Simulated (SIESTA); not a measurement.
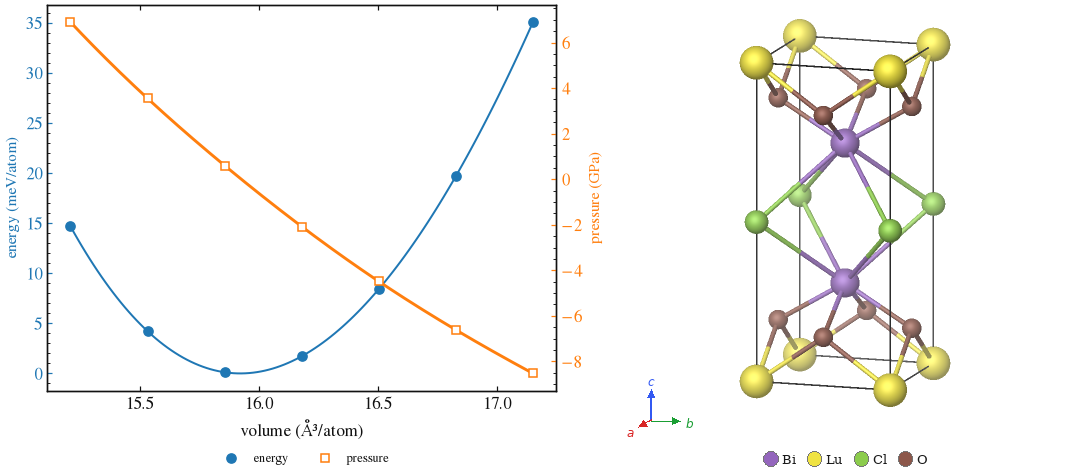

Figure. Energy and pressure against volume for LuBi₂ClO₄, space group P4/mmm (No. 123). The conventional cell is drawn beside the plot.

A third-order Birch–Murnaghan fit gives V0 = 15.92 Å³/atom, B0 = 136 GPa and B′ = 4.4. The energy is 14.69 meV/atom at volume 15.21 Å³/atom and 35.04 meV/atom at 17.15 Å³/atom; the lowest computed point is at volume 15.86 Å³/atom (0.11 meV/atom), and no other minimum shows. The pressure falls from 6.90 GPa at volume 15.21 Å³/atom to −8.53 GPa at 17.15 Å³/atom, and changes sign near 15.93 Å³/atom.

Method: DFT in numerical atomic orbitals with pseudopotentials, no spin polarisation; energies at scaled volumes of the given cell, shape and fractions fixed, counted from the fit's minimum, third-order Birch-Murnaghan fit (SIESTA 5.4.2). Level: LDA.

- k mesh: 5×5×2
- occupations: Fermi–Dirac
- smearing width: 0.05 eV
- potentials: PseudoDojo 0.4 standard, converted to PSML, two zetas on semicore shells
- program settings: basis DZP, mesh cutoff 800 Ry

Cell as given: a = 3.823 Å, b = 3.823 Å, c = 8.856 Å, α = 90.00°, β = 90.00°, γ = 90.00°; 8 atoms.

Caveats: mulliken charges of long orbitals; potentials made for another functional; spin-orbit coupling left out, heavy elements; the atomic fractions, and in a volume scan the shape, are frozen while scaling, which makes layered, chain and framework solids too stiff.

Time and hardware: the LDA equation of state behind this (8 atoms in its input) took 21 min of wall time on one thread of Intel Xeon 6975P-C (Granite Rapids). The host was shared with other jobs.
